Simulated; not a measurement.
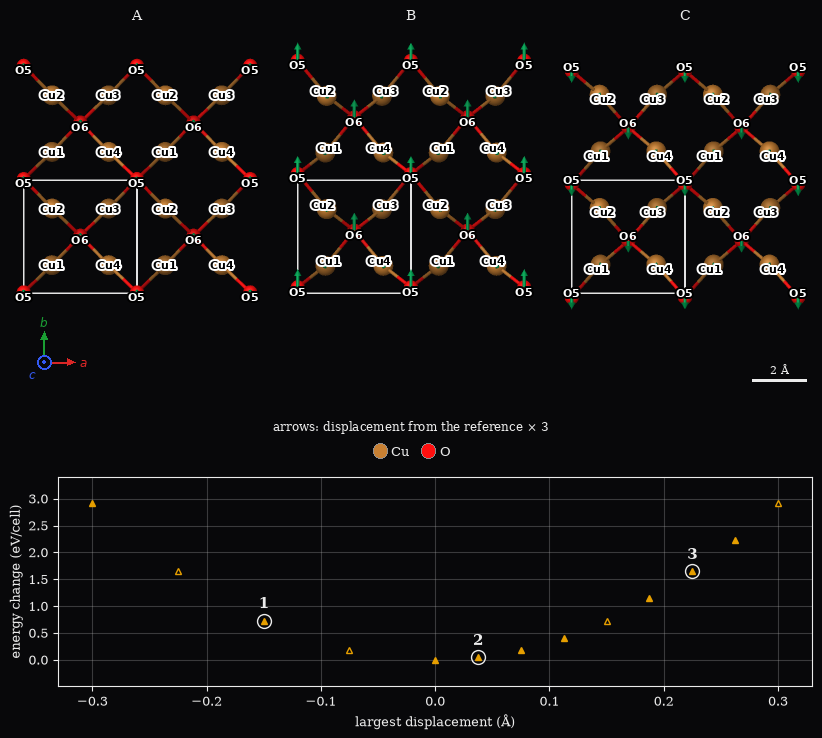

A scan of a crystal of Cu2O (Pn-3m): a normal mode at the zone centre (one arbitrary combination within a set of 3 degenerate modes) is frozen in with the cell fixed, the amplitude being the largest displacement of an atom. The frames are shuffled; the numbered points of the plot belong to them. Hollow markers are points alike by symmetry, not computed again. The picture is a ball-and-stick view of the cell of the calculation, repeated 2 × 2 × 1 with one cell outlined, seen along the c axis. Green arrows: displacements from the reference.

These are results of an electronic-structure code, DFT PBEsol, scalar-relativistic, plane waves, PAW, not measurements. (plane-wave cutoff 420 eV; k-point mesh 8 × 8 × 8; occupations gaussian; smearing width 0.05 eV; no spin polarisation). Energies (free energies at the smearing named) are counted from the relaxed crystal.

**Match the frames to the points.**

Point 1 is frame C (the amplitude −0.15 Å, 0.73 eV/cell); 2 is frame A (the amplitude 0.0375 Å, 0.05 eV/cell); 3 is frame B (the amplitude 0.225 Å, 1.65 eV/cell). The harmonic wavenumber of the mode is 652 cm⁻¹, a stable vibration. Of the computed points the lowest is at the amplitude 0.00 Å, 0.00 eV/cell. At the ends of the scan the energy is 2.91 eV/cell (−0.30 Å) and 2.91 eV/cell (0.30 Å). The well is symmetric. At the highest point the shortest interatomic distance is 1.62 Å, against 1.83 Å in the reference.

Wall time of the runs, where recorded: PBEsol single point (9 runs, 6 atoms), 8.2 to 16 s each on 1 to 2 threads; PBEsol phonon run, 71 s on 2 threads. They ran on Arm Neoverse V1 or virtual AMD Turin (Zen 5). The times give a sense of scale, and aren't a controlled comparison. The hosts were shared, so the times are rough. The program was a development build.
